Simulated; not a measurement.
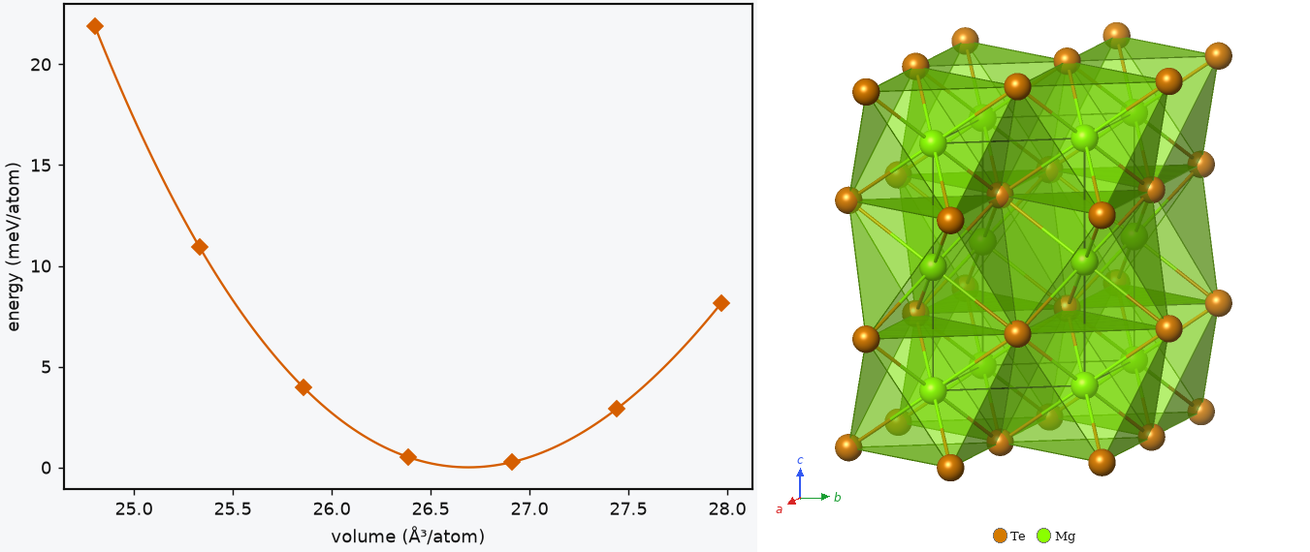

The plot gives the computed energy against volume for MgTe, space group P6_3/mmc (No. 194). The conventional cell is drawn beside the plot.

Structure:
```cif
data_structure
_symmetry_space_group_name_H-M 'P 1'
_symmetry_Int_Tables_number 1
_cell_length_a 4.2143
_cell_length_b 4.2143
_cell_length_c 6.8621
_cell_angle_alpha 90.000
_cell_angle_beta 90.000
_cell_angle_gamma 120.000
_cell_volume 105.55
loop_
_atom_site_label
_atom_site_type_symbol
_atom_site_fract_x
_atom_site_fract_y
_atom_site_fract_z
_atom_site_occupancy
Te1 Te 0.66667 0.33333 0.75000 1
Te2 Te 0.33333 0.66667 0.25000 1
Mg1 Mg 0.00000 0.00000 0.00000 1
Mg2 Mg 0.00000 0.00000 0.50000 1
```

How it was computed, with an electronic-structure code: plane-wave DFT, no spin polarisation; energies at scaled volumes of the given cell, shape and fractions fixed, counted from the fit's minimum, third-order Birch-Murnaghan fit. Level: PBE.

| setting | value |
| --- | --- |
| k mesh | 7×7×4 |
| occupations | Fermi–Dirac |
| smearing width | 0.05 eV |
| potentials | built-in PAW |
| wave cutoff | 420 eV |
| density cutoff | 1680 eV |

Question: What equilibrium volume and bulk modulus follow from the curve?

Answer: A third-order Birch–Murnaghan fit gives V0 = 26.69 Å³/atom, B0 = 46.2 GPa and B′ = 4.2.

Note: the atomic fractions, and in a volume scan the shape, are frozen while scaling, which makes layered, chain and framework solids too stiff.

The PBE equation of state behind this (4 atoms in its input) took 13 s on 2 threads of AMD EPYC 7B13 (Zen 3). The host was shared, so the time is rough. The program was a development build.
